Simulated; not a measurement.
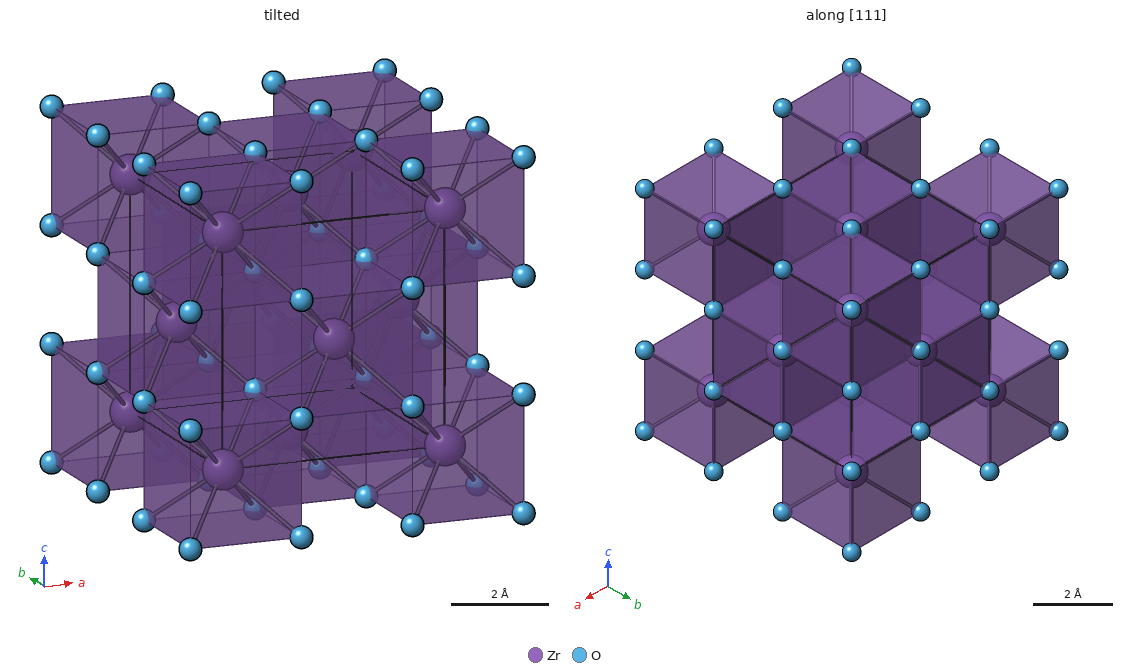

The crystal in a polyhedral representation, seen slightly off an axis and along [111]. The drawn cell (a repeat of the simulation cell) is outlined; an atom on or near a face, edge or corner is repeated at each equivalent position. A few atoms beyond the faces are included.

Give a description of the structure.

It has the composition ZrO₂. Strictly the space group is I4/mmm (No. 139, within 0.01 Å). It is a distorted form of a face-centred cubic structure, space group Fm-3m (No. 225) within 0.25 Å: fluorite (CaF₂ type). The cell has 12 atoms, namely 4 Zr, 8 O. The polyhedra are ZrO8 cubes; they share edges. Zr is coordinated by eight O in a cubic arrangement at about 2.2 Å. Each O has four Zr in a tetrahedral arrangement at about 2.2 Å. Some metal-metal contacts may not be counted. The bonds build a three-dimensional framework.

Starting structure: a structure listed in the Materials Project. Later steps of the study changed the cell or its atoms. It was run through an electronic-structure code as a DFT input.

At this level of theory the cell isn't at rest (compressed, at 6 GPa), so its distances can differ from those at equilibrium, the more so the softer the solid.

The run behind this (6 atoms in its input, 2 SCF iterations) needed 18 s (wall time) on one thread of AMD EPYC (Zen 3), with a peak memory of 0.38 GiB. Command: `dft run input.yaml --threads 1 --pin off --max-ram 2560MiB --backend cpu --events-out ev --progress --plain --runs-dir out`. The host was shared, so the time is rough. The program was a development build.
